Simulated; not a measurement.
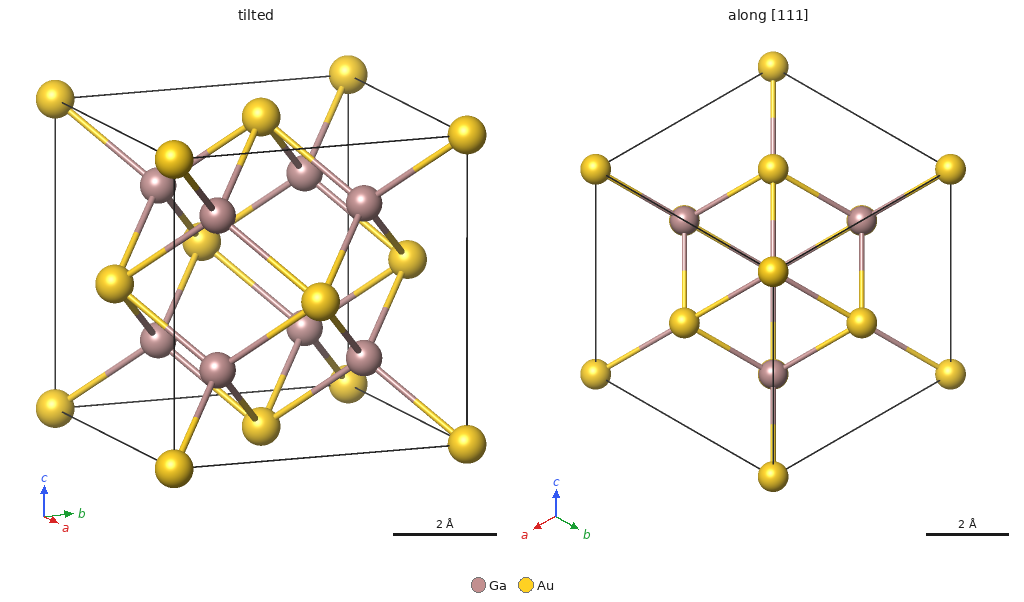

We look at a ball-and-stick model of the crystal slightly off an axis and along [111]. The conventional unit cell is drawn as a box.

Explain the picture.

The formula is Ga₂Au. It is face-centred cubic, space group Fm-3m (No. 225). Structure type: fluorite (CaF₂ type). In the cell are 8 Ga, 4 Au, which makes 4 formula units. Each Ga atom is coordinated by four Au in a tetrahedral arrangement at about 2.7 Å. Au is linked to eight Ga in a cubic arrangement at about 2.7 Å. The bonds build a three-dimensional framework.

Provenance: a structure as deposited in the Crystallography Open Database. The cell was then strained or its atoms displaced on purpose. It went into a calculation with the program.

Run time: the PBEsol single point behind this (3 atoms in its input) needed 4.8 s of wall time on one thread (processor not recorded). The program was a development build.
